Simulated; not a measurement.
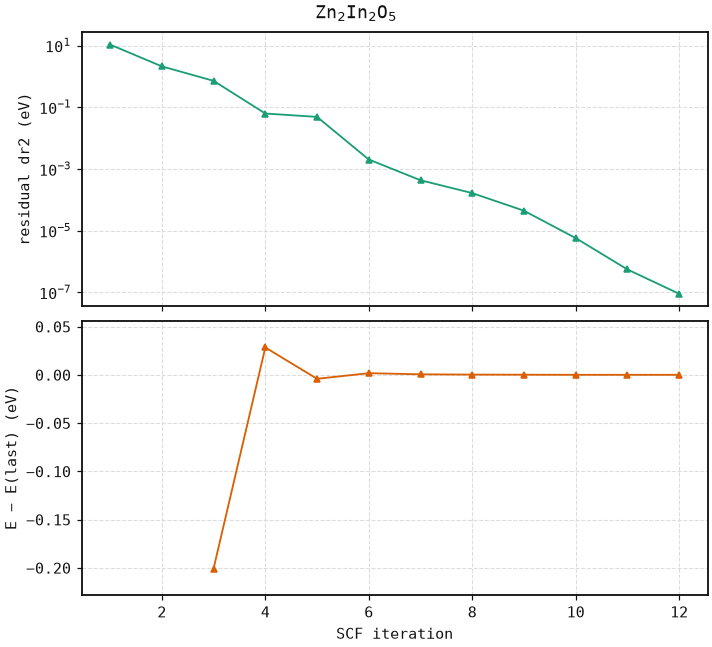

The plot shows the SCF iterations of a calculation: density residual dr2, Harris–Foulkes energy less its last value. The first two energies lie far off the scale and aren't drawn.

Zn2In2O5 (18 atoms in the cell), run with an electronic-structure code.

```
crystal:
  lattice:
    - [3.480679869, 0.0, 0.0]
    - [-1.7403399345, 3.014357189, 0.0]
    - [0.0, 0.0, 23.197526]
  atoms:
    - { symbol: Zn, position: [0.6666666667, 0.3333333333, 0.056859] }
    - { symbol: Zn, position: [0.3333333333, 0.6666666667, 0.556859] }
    - { symbol: Zn, position: [0.3333333333, 0.6666666667, 0.317949] }
    - { symbol: Zn, position: [0.6666666667, 0.3333333333, 0.817949] }
    - { symbol: In, position: [0.0, 0.0, 0.187075] }
    - { symbol: In, position: [0.0, 0.0, 0.687075] }
    - { symbol: In, position: [0.6666666667, 0.3333333333, 0.438908] }
    - { symbol: In, position: [0.3333333333, 0.6666666667, 0.938908] }
    - { symbol: O, position: [0.3333333333, 0.6666666667, 0.034653] }
    - { symbol: O, position: [0.6666666667, 0.3333333333, 0.534653] }
    - { symbol: O, position: [0.6666666667, 0.3333333333, 0.143187] }
    - { symbol: O, position: [0.3333333333, 0.6666666667, 0.643187] }
    - { symbol: O, position: [0.3333333333, 0.6666666667, 0.232673] }
    - { symbol: O, position: [0.6666666667, 0.3333333333, 0.732673] }
    - { symbol: O, position: [0.6666666667, 0.3333333333, 0.343777] }
    - { symbol: O, position: [0.3333333333, 0.6666666667, 0.843777] }
    - { symbol: O, position: [0.3333333333, 0.6666666667, 0.44292] }
    - { symbol: O, position: [0.6666666667, 0.3333333333, 0.94292] }
kpoints:
  mp_grid: { grid: [7, 7, 1] }
scf:
  occupations: { method: fermi_dirac, width: 0.02 }
  max_iter: 50
hamiltonian:
  xc: pbe
  pseudopotentials: { kind: paw }
  hubbard: { sites: [{ species: Zn, l: p, u_eff: -5.0 }] }
output:
  forces: true
  stress: true
  populations: true
  efg:
    quadrupole_moments_barn: { Zn: 0.122, In: 0.772, O: -0.02558 }
    contact_densities: true
```

Command:
```bash
dft run input.yaml --threads 1 --pin off --max-ram 2560MiB --backend cpu --events-out ev --progress --plain --runs-dir out
```

> Was self-consistency reached?

Converged, in 12 iterations. The residual falls at every step.

> Is anything amiss with this input?

The input holds a fault (an enormous or negative U). The SCF closed all the same, which doesn't make the results meaningful for the real system.

The run behind this (18 atoms in its input) took 45 s on one thread of Arm Neoverse V1. The host was shared, and the program was a development build.
